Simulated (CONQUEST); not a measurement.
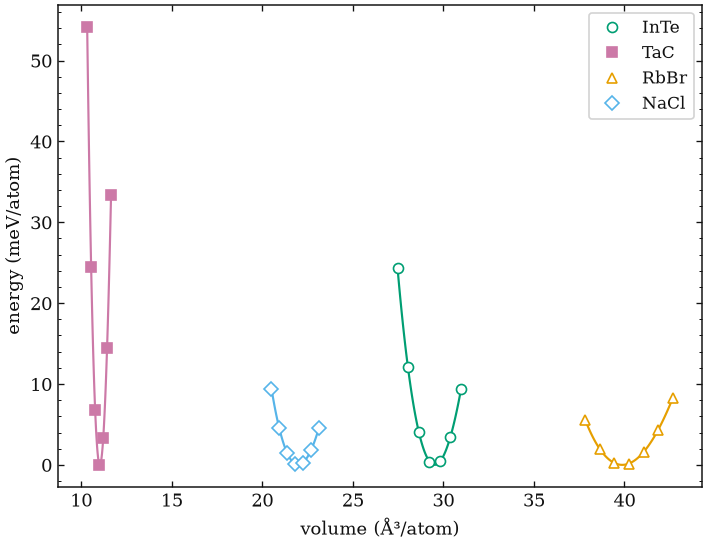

How it was computed, with CONQUEST 1.3: DFT in numerical atomic orbitals with pseudopotentials, no spin polarisation; energies at scaled volumes of the given cell, shape and fractions fixed, counted from the fit's minimum, third-order Birch-Murnaghan fit. Level: PBEsol.

```csv
setting,value
occupations,Fermi–Dirac
smearing width,0.05 eV
potentials,PseudoDojo NC PBEsol
```

**Figure.** Energy against volume, with one curve for each compound, for InTe, NaCl, RbBr and TaC (all in space group Fm-3m (No. 225)).

Settings that differ: InTe: k mesh 6×6×5; TaC: k mesh 8×8×6; RbBr: k mesh 6×6×4; NaCl: k mesh 7×7×5.

The fitted equilibrium volumes, smallest first, are TaC 11.024, NaCl 21.975, InTe 29.520, RbBr 39.874 Å³/atom. The fitted bulk moduli, smallest first, are RbBr 15.4, NaCl 26.8, InTe 46.6, TaC 343.1 GPa.

Timing: 4 timed runs behind this (PBEsol equation of state) took 6.7 to 16 min of wall time each, on one thread of various Intel Xeon processors. The hosts were shared, so the times are rough.
